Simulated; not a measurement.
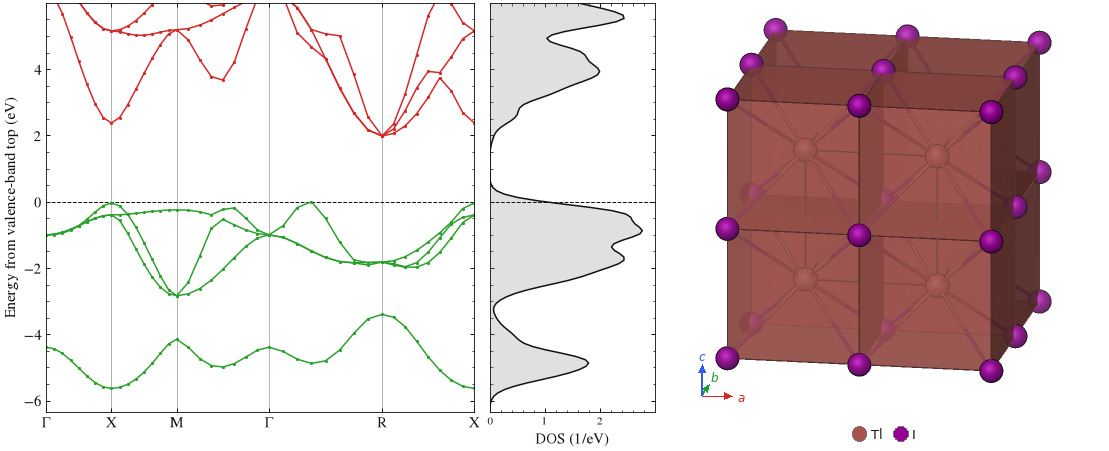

What does this figure show?

Band structure and density of states of CsCl-type TlI, space group Pm-3m, 2 atoms in the cell (cubic a = 4.198 Å), beside the structure. r2SCAN, all-electron LAPW, no spin polarisation, no spin-orbit coupling, 6×6×6 k mesh, Fermi-Dirac smearing of 0.05 eV. Energies are counted from the top of the valence band. The DOS curve is built from the levels of the k mesh with Gaussians 0.55 eV wide, which also blur the band edges; ripples of that width can come from the mesh.

A semiconductor. The gap along this path is 1.98 eV and indirect, from the valence-band top between Γ and R to the conduction-band bottom at R; the smallest direct gap is 2.42 eV, at X. At X the top valence band lies only 0.04 eV lower. The direct gaps are 2.42 eV at X, 3.81 eV at R and 5.43 eV at M.

Spin-orbit coupling is left out, which matters for Tl and I.

Time and hardware: the r2SCAN band structure behind this (2 atoms in its input) took 20 s of wall time on one thread of Arm Neoverse N1, with a peak memory of 0.36 GiB. The host was shared with other jobs. The program was a development build.
